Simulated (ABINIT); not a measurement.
## Run report: Si, geometry relaxation (part 3 of 3)

The same run, continued: Si (P6₃/mmc, 4 atoms in the cell); Kohn-Sham DFT of a periodic cell, LDA, PseudoDojo NC SR LDA v0.4.1 standard, no spin polarisation (ABINIT 10.8.3); cutoff 435.38 eV, 6×6×3 k-mesh, fermi-dirac of 0.05 eV. The structure derives from a Materials Project entry.

Geometry of the input (Å; fractional positions):
```
3.8313  0.0000  0.0000
-1.9157  3.3180  0.0000
0.0000  0.0000  6.3326
Si 0.6667  0.3333  0.9370
Si 0.3333  0.6667  0.4370
Si 0.6667  0.3333  0.5630
Si 0.3333  0.6667  0.0630
```

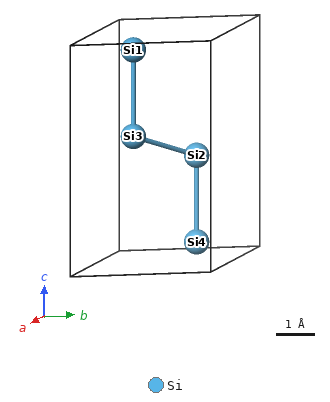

Figure 1. The geometry at step 3 of the log (ball-and-stick view of the cell of the calculation, seen slightly off an axis; atoms are numbered from 1 in the order of the input).

Output, continued
```
--- !ResultsGS
iteration_state: {dtset: 1, itime: 5, icycle: 1, }
comment   : Summary of ground state results
lattice_vectors:
- [  7.1792009,   0.0000000,   0.0000000, ]
- [ -3.5896004,   6.2173703,   0.0000000, ]
- [  0.0000000,   0.0000000,  11.8624853, ]
lattice_lengths: [   7.17920,    7.17920,   11.86249, ]
lattice_angles: [ 90.000,  90.000, 120.000, ] # degrees, (23, 13, 12)
lattice_volume:   5.2949094E+02
convergence: {deltae:  2.842E-14, res2:  1.295E-13, residm:  9.969E-08, diffor: null, }
etotal    :  -1.70478127E+01
entropy   :   0.00000000E+00
fermie    :   1.93639443E-01
cartesian_stress_tensor: # hartree/bohr^3
- [ -1.75843445E-07,   2.29417722E-14,   0.00000000E+00, ]
- [  2.29417722E-14,  -1.75843486E-07,   0.00000000E+00, ]
- [  0.00000000E+00,   0.00000000E+00,   6.41019308E-07, ]
pressure_GPa:  -2.8375E-03
xred      :
- [  6.6667E-01,   3.3333E-01,   9.3708E-01, Si]
- [  3.3333E-01,   6.6667E-01,   4.3708E-01, Si]
- [  6.6667E-01,   3.3333E-01,   5.6292E-01, Si]
- [  3.3333E-01,   6.6667E-01,   6.2918E-02, Si]
cartesian_forces: # hartree/bohr
- [  1.17206865E-28,  -6.22558621E-29,  -3.06011282E-05, ]
- [ -1.26583415E-28,  -2.24662459E-28,  -3.06011282E-05, ]
- [  6.09475700E-29,   1.43459160E-28,   3.06011282E-05, ]
- [ -5.15710208E-29,   1.43459160E-28,   3.06011282E-05, ]
force_length_stats: {min:   3.06011282E-05, max:   3.06011282E-05, mean:   3.06011282E-05, }
...

 Integrated electronic density in atomic spheres:
 ------------------------------------------------
 Atom  Sphere_radius  Integrated_density
    1        2.00000          1.81843351
    2        2.00000          1.81843351
    3        2.00000          1.81843351
    4        2.00000          1.81843351

---OUTPUT-----------------------------------------------------------------------

 Cartesian coordinates (xcart) [bohr]
  3.58960044421022E+00  2.07245678279356E+00  1.11161202311661E+01
 -6.24594469477446E-11  4.14491356558712E+00  5.18487755768782E+00
  3.58960044421022E+00  2.07245678279356E+00  6.67760778926866E+00
 -6.24594469477446E-11  4.14491356558712E+00  7.46365115790419E-01
 Reduced coordinates (xred)
  6.66666666666667E-01  3.33333333333333E-01  9.37081893552610E-01
  3.33333333333333E-01  6.66666666666667E-01  4.37081893552609E-01
  6.66666666666667E-01  3.33333333333333E-01  5.62918106447391E-01
  3.33333333333333E-01  6.66666666666667E-01  6.29181064473906E-02
 Cartesian forces (fcart) [Ha/bohr]; max,rms= 3.06011E-05 1.76676E-05 (free atoms)
  1.17206865402754E-28 -6.22558620652659E-29 -3.06011281600746E-05
 -1.26583414634974E-28 -2.24662458765545E-28 -3.06011281600746E-05
  6.09475700094319E-29  1.43459160416253E-28  3.06011281600746E-05
 -5.15710207772116E-29  1.43459160414558E-28  3.06011281600746E-05
 Gradient of E wrt nuclear positions in reduced coordinates (gred)
 -8.41451632235746E-28  8.07793566946316E-28  3.63005434399222E-04
  9.08767762814605E-28  9.42425828104035E-28  3.63005434399222E-04
 -4.37554848762588E-28 -6.73161305788597E-28 -3.63005434399222E-04
  3.70238718183728E-28 -1.07705808926175E-27 -3.63005434399222E-04
 Scale of Primitive Cell (acell) [bohr]
  7.17920088848291E+00  7.17920088860135E+00  1.18624853469565E+01
 Real space primitive translations (rprimd) [bohr]
  7.17920088848291E+00  0.00000000000000E+00  0.00000000000000E+00
 -3.58960044433514E+00  6.21737034838068E+00  0.00000000000000E+00
  0.00000000000000E+00  0.00000000000000E+00  1.18624853469565E+01
 Unitary Cell Volume (ucvol) [Bohr^3]=  5.29490938974610E+02
 Angles (23,13,12)= [degrees]
  9.00000000000000E+01  9.00000000000000E+01  1.20000000000318E+02
 Lengths [Bohr]
  7.17920088848291E+00  7.17920088860134E+00  1.18624853469565E+01
 Stress tensor in cartesian coordinates (strten) [Ha/bohr^3]
 -1.75843445437453E-07  2.29417721895340E-14  0.00000000000000E+00
  2.29417721895340E-14 -1.75843485921779E-07  0.00000000000000E+00
  0.00000000000000E+00  0.00000000000000E+00  6.41019307561419E-07
 Total energy (etotal) [Ha]= -1.70478126691019E+01

 Difference of energy with previous step (new-old):
           Absolute (Ha)=-2.77664E-08
           Relative     =-1.62873E-09

--- Iteration: ( 6/50) Internal Cycle: (1/1)
--------------------------------------------------------------------------------

---SELF-CONSISTENT-FIELD CONVERGENCE--------------------------------------------

--- !BeginCycle
iteration_state: {dtset: 1, itime: 6, icycle: 1, }
solver: {iscf: 7, nstep: 80, nline: 4, wfoptalg: 0, }
tolerances: {tolvrs: 1.00E-12, }
...

     iter   Etot(hartree)      deltaE(h)  residm     vres2
 ETOT  1  -17.047812678736    -1.705E+01 1.567E-07 1.920E-05
 ETOT  2  -17.047812684394    -5.658E-09 9.618E-08 2.991E-07
 ETOT  3  -17.047812684450    -5.606E-11 5.499E-08 2.180E-08
 ETOT  4  -17.047812684454    -3.588E-12 6.454E-08 1.684E-10
 ETOT  5  -17.047812684454    -4.263E-14 4.201E-08 2.309E-12
 ETOT  6  -17.047812684454    -6.395E-14 4.613E-08 2.999E-14

 At SCF step    6       vres2   =  3.00E-14 < tolvrs=  1.00E-12 =>converged.

 Cartesian components of stress tensor (hartree/bohr^3)
  sigma(1 1)= -2.47672788E-08  sigma(3 2)=  0.00000000E+00
  sigma(2 2)= -2.47673193E-08  sigma(3 1)=  0.00000000E+00
  sigma(3 3)=  7.59745139E-08  sigma(2 1)=  2.29451484E-14

--- !ResultsGS
iteration_state: {dtset: 1, itime: 6, icycle: 1, }
comment   : Summary of ground state results
lattice_vectors:
- [  7.1792880,   0.0000000,   0.0000000, ]
- [ -3.5896440,   6.2174458,   0.0000000, ]
- [  0.0000000,   0.0000000,  11.8618629, ]
lattice_lengths: [   7.17929,    7.17929,   11.86186, ]
lattice_angles: [ 90.000,  90.000, 120.000, ] # degrees, (23, 13, 12)
lattice_volume:   5.2947600E+02
convergence: {deltae: -6.395E-14, res2:  2.999E-14, residm:  4.613E-08, diffor: null, }
etotal    :  -1.70478127E+01
entropy   :   0.00000000E+00
fermie    :   1.93650187E-01
cartesian_stress_tensor: # hartree/bohr^3
- [ -2.47672788E-08,   2.29451484E-14,   0.00000000E+00, ]
- [  2.29451484E-14,  -2.47673193E-08,   0.00000000E+00, ]
- [  0.00000000E+00,   0.00000000E+00,   7.59745139E-08, ]
pressure_GPa:  -2.5930E-04
xred      :
- [  6.6667E-01,   3.3333E-01,   9.3707E-01, Si]
- [  3.3333E-01,   6.6667E-01,   4.3707E-01, Si]
- [  6.6667E-01,   3.3333E-01,   5.6293E-01, Si]
- [  3.3333E-01,   6.6667E-01,   6.2925E-02, Si]
cartesian_forces: # hartree/bohr
- [ -7.50114838E-29,   2.16539502E-29,   5.77325296E-06, ]
- [  7.50114838E-29,  -2.16539502E-29,   5.77325296E-06, ]
- [ -5.62586128E-29,  -1.40750676E-28,  -5.77325296E-06, ]
- [  5.62586128E-29,   1.40750676E-28,  -5.77325296E-06, ]
force_length_stats: {min:   5.77325296E-06, max:   5.77325296E-06, mean:   5.77325296E-06, }
...

 Integrated electronic density in atomic spheres:
 ------------------------------------------------
 Atom  Sphere_radius  Integrated_density
    1        2.00000          1.81840808
    2        2.00000          1.81840808
    3        2.00000          1.81840808
    4        2.00000          1.81840808

---OUTPUT-----------------------------------------------------------------------

 Cartesian coordinates (xcart) [bohr]
  3.58964399505228E+00  2.07248192688395E+00  1.11154543390082E+01
 -6.24604831478424E-11  4.14496385376789E+00  5.18452288469842E+00
  3.58964399505228E+00  2.07248192688395E+00  6.67734002392104E+00
 -6.24604831478424E-11  4.14496385376789E+00  7.46408569611313E-01
 Reduced coordinates (xred)
  6.66666666666667E-01  3.33333333333333E-01  9.37074928671707E-01
  3.33333333333333E-01  6.66666666666667E-01  4.37074928671707E-01
  6.66666666666667E-01  3.33333333333333E-01  5.62925071328293E-01
  3.33333333333333E-01  6.66666666666667E-01  6.29250713282930E-02
 Cartesian forces (fcart) [Ha/bohr]; max,rms= 5.77325E-06 3.33319E-06 (free atoms)
 -7.50114837806288E-29  2.16539501751114E-29  5.77325296473370E-06
  7.50114837806288E-29 -2.16539501751114E-29  5.77325296473370E-06
 -5.62586128354716E-29 -1.40750676146419E-28 -5.77325296473370E-06
  5.62586128354716E-29  1.40750676146419E-28 -5.77325296473370E-06
 Gradient of E wrt nuclear positions in reduced coordinates (gred)
  5.38529044630877E-28 -4.03896783473158E-28 -6.84815352044520E-05
 -5.38529044630877E-28  4.03896783473158E-28 -6.84815352044520E-05
  4.03896783473158E-28  6.73161305788597E-28  6.84815352044520E-05
 -4.03896783473158E-28 -6.73161305788597E-28  6.84815352044520E-05
 Scale of Primitive Cell (acell) [bohr]
  7.17928799016703E+00  7.17928799028547E+00  1.18618629086195E+01
 Real space primitive translations (rprimd) [bohr]
  7.17928799016703E+00  0.00000000000000E+00  0.00000000000000E+00
 -3.58964399517721E+00  6.21744578065184E+00  0.00000000000000E+00
  0.00000000000000E+00  0.00000000000000E+00  1.18618629086195E+01
 Unitary Cell Volume (ucvol) [Bohr^3]=  5.29476003477898E+02
 Angles (23,13,12)= [degrees]
  9.00000000000000E+01  9.00000000000000E+01  1.20000000000318E+02
 Lengths [Bohr]
  7.17928799016703E+00  7.17928799028547E+00  1.18618629086195E+01
 Stress tensor in cartesian coordinates (strten) [Ha/bohr^3]
 -2.47672787797356E-08  2.29451483642077E-14  0.00000000000000E+00
  2.29451483642077E-14 -2.47673192714341E-08  0.00000000000000E+00
  0.00000000000000E+00  0.00000000000000E+00  7.59745138693285E-08
 Total energy (etotal) [Ha]= -1.70478126844538E+01

 Difference of energy with previous step (new-old):
           Absolute (Ha)=-1.53519E-08
           Relative     =-9.00520E-10

 At Broyd/MD step   6, gradients are converged :
  max grad (force/stress) = 7.5975E-06 < tolmxf= 2.0000E-05 ha/bohr (free atoms)

================================================================================

 ----iterations are completed or convergence reached----

 Mean square residual over all n,k,spin=   27.467E-11; max=  46.135E-09
 reduced coordinates (array xred) for    4 atoms
       0.666666666667      0.333333333333      0.937074928672
       0.333333333333      0.666666666667      0.437074928672
       0.666666666667      0.333333333333      0.562925071328
       0.333333333333      0.666666666667      0.062925071328
 rms dE/dt=  3.9538E-05; max dE/dt=  6.8482E-05; dE/dt below (all hartree)
    1       0.000000000000      0.000000000000     -0.000068481535
    2      -0.000000000000      0.000000000000     -0.000068481535
    3      -0.000000000000      0.000000000000      0.000068481535
    4      -0.000000000000     -0.000000000000      0.000068481535

 cartesian coordinates (angstrom) at end:
    1      1.89955779614779     1.09671020497130     5.88204512104554
    2     -0.00000000003305     2.19342040994260     2.74353135812624
    3      1.89955779614779     1.09671020497130     3.53349616771234
    4     -0.00000000003305     2.19342040994260     0.39498240479305

 cartesian forces (hartree/bohr) at end:
    1     -0.00000000000000     0.00000000000000     0.00000577325296
    2      0.00000000000000    -0.00000000000000     0.00000577325296
    3     -0.00000000000000    -0.00000000000000    -0.00000577325296
    4      0.00000000000000     0.00000000000000    -0.00000577325296
 frms,max,avg= 3.3331892E-06 5.7732530E-06   0.000E+00  0.000E+00  0.000E+00 h/b

 cartesian forces (eV/Angstrom) at end:
    1     -0.00000000000000     0.00000000000000     0.00029687260371
    2      0.00000000000000    -0.00000000000000     0.00029687260371
    3     -0.00000000000000    -0.00000000000000    -0.00029687260371
    4      0.00000000000000     0.00000000000000    -0.00029687260371
 frms,max,avg= 1.7139948E-04 2.9687260E-04   0.000E+00  0.000E+00  0.000E+00 e/A
 length scales=  7.179287990167  7.179287990285 11.861862908619 bohr
              =  3.799115592329  3.799115592391  6.277027525839 angstroms
 Fermi (or HOMO) energy (hartree) =   0.19365   Average Vxc (hartree)=  -0.34964
 Eigenvalues (hartree) for nkpt=  14  k points:
 kpt#   1, nband= 12, wtk=  0.00926, kpt=  0.0000  0.0000  0.0000 (reduced coord)
  -0.26583   -0.17943   -0.08158    0.13204    0.13204    0.17600    0.18910    0.18910
   0.22535    0.26107    0.26107    0.27470
      occupation numbers for kpt#   1
   2.00000    2.00000    2.00000    2.00000    2.00000    1.99987    1.84513    1.84513
   0.00000    0.00000    0.00000    0.00000
 prteigrs : prtvol=0 or 1, do not print more k-points.

--- !EnergyTerms
iteration_state     : {dtset: 1, itime: 6, icycle: 1, }
comment             : Components of total free energy in Hartree
kinetic             :  6.21442378048978E+00
hartree             :  1.10190726202778E+00
xc                  : -6.22263526928860E+00
Ewald energy        : -1.68889775217611E+01
psp_core            :  8.06235845014512E-01
local_psp           : -4.69305173291066E+00
non_local_psp       :  2.63432477466619E+00
internal            : -1.70477728617621E+01
'-kT*entropy'       : -3.98226917289235E-05
total_energy        : -1.70478126844538E+01
total_energy_eV     : -4.63894615605807E+02
band_energy         : -1.44809108375926E-01
...

 rms coord change=  4.8745E-05   atom, delta coord (reduced):
     1        0.000000000000      0.000000000000      0.000084428672
     2        0.000000000000      0.000000000000      0.000084428672
     3        0.000000000000      0.000000000000     -0.000084428672
     4        0.000000000000      0.000000000000     -0.000084428672

 Cartesian components of stress tensor (hartree/bohr^3)
  sigma(1 1)= -2.47672788E-08  sigma(3 2)=  0.00000000E+00
  sigma(2 2)= -2.47673193E-08  sigma(3 1)=  0.00000000E+00
  sigma(3 3)=  7.59745139E-08  sigma(2 1)=  2.29451484E-14

-Cartesian components of stress tensor (GPa)         [Pressure= -2.5930E-04 GPa]
- sigma(1 1)= -7.28678499E-04  sigma(3 2)=  0.00000000E+00
- sigma(2 2)= -7.28679691E-04  sigma(3 1)=  0.00000000E+00
- sigma(3 3)=  2.23524737E-03  sigma(2 1)=  6.75069572E-10

== END DATASET(S) ==============================================================
================================================================================

 -outvars: echo values of variables after computation  --------
            acell      7.1792879902E+00  7.1792879903E+00  1.1861862909E+01 Bohr
           etotal     -1.7047812684E+01
            fcart     -7.5011483781E-29  2.1653950175E-29  5.7732529647E-06
                       7.5011483781E-29 -2.1653950175E-29  5.7732529647E-06
                      -5.6258612835E-29 -1.4075067615E-28 -5.7732529647E-06
                       5.6258612835E-29  1.4075067615E-28 -5.7732529647E-06
            rprim      1.0000000000E+00  0.0000000000E+00  0.0000000000E+00
                      -5.0000000000E-01  8.6602540378E-01  0.0000000000E+00
                       0.0000000000E+00  0.0000000000E+00  1.0000000000E+00
           strten     -2.4767278780E-08 -2.4767319271E-08  7.5974513869E-08
                       0.0000000000E+00  0.0000000000E+00  2.2945148364E-14
           xangst      1.8995577961E+00  1.0967102050E+00  5.8820451210E+00
                      -3.3052664241E-11  2.1934204099E+00  2.7435313581E+00
                       1.8995577961E+00  1.0967102050E+00  3.5334961677E+00
                      -3.3052664241E-11  2.1934204099E+00  3.9498240479E-01
             xred      6.6666666667E-01  3.3333333333E-01  9.3707492867E-01
                       3.3333333333E-01  6.6666666667E-01  4.3707492867E-01
                       6.6666666667E-01  3.3333333333E-01  5.6292507133E-01
                       3.3333333333E-01  6.6666666667E-01  6.2925071328E-02
 Calculation completed.
```

Trajectory as extended XYZ (Å, eV, eV/Å), 6 frames, from step=0 to step=5
```
4
Lattice="3.8313 0.0000 0.0000 -1.9157 3.3180 0.0000 0.0000 0.0000 6.3326" Properties=species:S:1:pos:R:3:forces:R:3 step=0 energy=-463.87933
Si    1.9157    1.1060    5.9336    0.0000   0.0000   0.0203
Si    0.0000    2.2120    2.7673    0.0000   0.0000   0.0203
Si    1.9157    1.1060    3.5653    0.0000   0.0000  -0.0203
Si    0.0000    2.2120    0.3990    0.0000   0.0000  -0.0203
4
Lattice="3.8222 0.0000 0.0000 -1.9111 3.3101 0.0000 0.0000 0.0000 6.3173" Properties=species:S:1:pos:R:3:forces:R:3 step=1 energy=-463.88663
Si    1.9111    1.1034    5.9195    0.0000   0.0000   0.0126
Si    0.0000    2.2068    2.7608    0.0000   0.0000   0.0126
Si    1.9111    1.1034    3.5565    0.0000   0.0000  -0.0126
Si    0.0000    2.2068    0.3978    0.0000   0.0000  -0.0126
4
Lattice="3.7982 0.0000 0.0000 -1.8991 3.2893 0.0000 0.0000 0.0000 6.2765" Properties=species:S:1:pos:R:3:forces:R:3 step=2 energy=-463.89460
Si    1.8991    1.0964    5.8817    0.0000   0.0000  -0.0056
Si    0.0000    2.1929    2.7434    0.0000   0.0000  -0.0056
Si    1.8991    1.0964    3.5330    0.0000   0.0000   0.0056
Si    0.0000    2.1929    0.3948    0.0000   0.0000   0.0056
4
Lattice="3.7990 0.0000 0.0000 -1.8995 3.2900 0.0000 0.0000 0.0000 6.2775" Properties=species:S:1:pos:R:3:forces:R:3 step=3 energy=-463.89461
Si    1.8995    1.0967    5.8826    0.0000   0.0000  -0.0030
Si    0.0000    2.1934    2.7438    0.0000   0.0000  -0.0030
Si    1.8995    1.0967    3.5337    0.0000   0.0000   0.0030
Si    0.0000    2.1934    0.3949    0.0000   0.0000   0.0030
4
Lattice="3.7991 0.0000 0.0000 -1.8995 3.2901 0.0000 0.0000 0.0000 6.2774" Properties=species:S:1:pos:R:3:forces:R:3 step=4 energy=-463.89461
Si    1.8995    1.0967    5.8824    0.0000   0.0000  -0.0016
Si    0.0000    2.1934    2.7437    0.0000   0.0000  -0.0016
Si    1.8995    1.0967    3.5336    0.0000   0.0000   0.0016
Si    0.0000    2.1934    0.3950    0.0000   0.0000   0.0016
4
Lattice="3.7991 0.0000 0.0000 -1.8996 3.2901 0.0000 0.0000 0.0000 6.2770" Properties=species:S:1:pos:R:3:forces:R:3 step=5 energy=-463.89462
Si    1.8996    1.0967    5.8820    0.0000   0.0000   0.0003
Si    0.0000    2.1934    2.7435    0.0000   0.0000   0.0003
Si    1.8996    1.0967    3.5335    0.0000   0.0000  -0.0003
Si    0.0000    2.1934    0.3950    0.0000   0.0000  -0.0003
```

Summary

```json
{"quantity": "outcome", "value": "converged"}
{"quantity": "space group (tolerance 0.01 Å)", "value": "P6₃/mmc (194)"}
{"quantity": "electrons treated", "value": "16"}
{"quantity": "free energy", "value": "−463.8946 eV"}
{"quantity": "Fermi energy", "value": "5.269 eV"}
{"quantity": "gap on the k-point mesh", "value": "0.27 eV"}
{"quantity": "pressure", "value": "0.00 GPa"}
{"quantity": "final volume", "value": "78.46 Å³"}
{"quantity": "largest force (length of the vector) at the end", "value": "under 0.001 eV/Å"}
{"quantity": "final cell", "value": "a = 3.799 Å, b = 3.799 Å, c = 6.277 Å, α = 90.00°, β = 90.00°, γ = 120.00°"}
{"quantity": "hardware", "value": "1 thread of Arm Neoverse V2, 112 GiB of memory available, shared host"}
{"quantity": "wall time", "value": "36 s"}
{"quantity": "peak memory", "value": "0.07 GiB"}
```
